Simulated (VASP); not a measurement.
System: zincblende CdTe, space group F-43m, 2 atoms in the primitive cell.

Space group F-43m (No. 216). a = 6.495 Å, b = 6.495 Å, c = 6.495 Å, α = 90.00°, β = 90.00°, γ = 90.00°
| atom | site | symmetry | x | y | z |
| --- | --- | --- | --- | --- | --- |
| Cd | 4a | -43m | 0.0000 | 0.0000 | 0.0000 |
| Te | 4c | -43m | 0.2500 | 0.2500 | 0.2500 |

VASP 6.6.1; PBEsol, VASP PAW PBE potentials, release 64 (Cd, Te), no spin polarisation, no spin-orbit coupling, 10×10×10 k mesh, 520 eV cutoff, Gaussian smearing of 0.02 eV.

What will the band structure and density of states look like? The path is Γ–X–W–K–Γ–L–U–W–L–K|U–X.

The material is gapped. The gap along this path is 0.64 eV and direct: both edges lie at Γ. Three bands meet at the valence-band top at Γ: it is triply degenerate (spin aside). The direct gaps are 4.37 eV at X, 2.50 eV at L and 4.36 eV at U.

The PAW data sets were made with another functional. Spin-orbit coupling is left out, which matters for Te. LDA, GGA and most meta-GGA functionals understate gaps. The cell was derived from a database entry in an earlier step, so it needn't be the measured one.

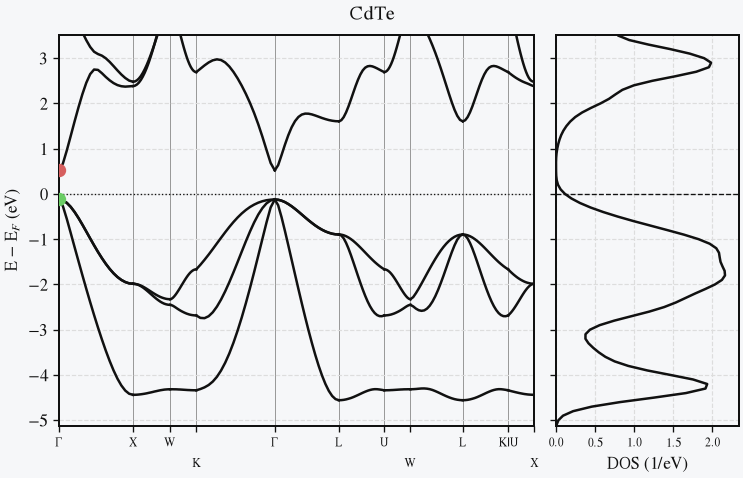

Band structure and density of states. Energies are counted from the Fermi level. The DOS curve is built from the levels of the k mesh with Gaussians 0.55 eV wide, which also blur the band edges; ripples of that width can come from the mesh.

Timing: the PBEsol band structure behind this (2 atoms in its input) took 63 s (wall time) on one MPI rank of Intel Xeon Platinum 8488C (Sapphire Rapids). Command: `mpirun -np 1 vasp_std > vasp.out`. The host was shared with other jobs, which can slow a run.
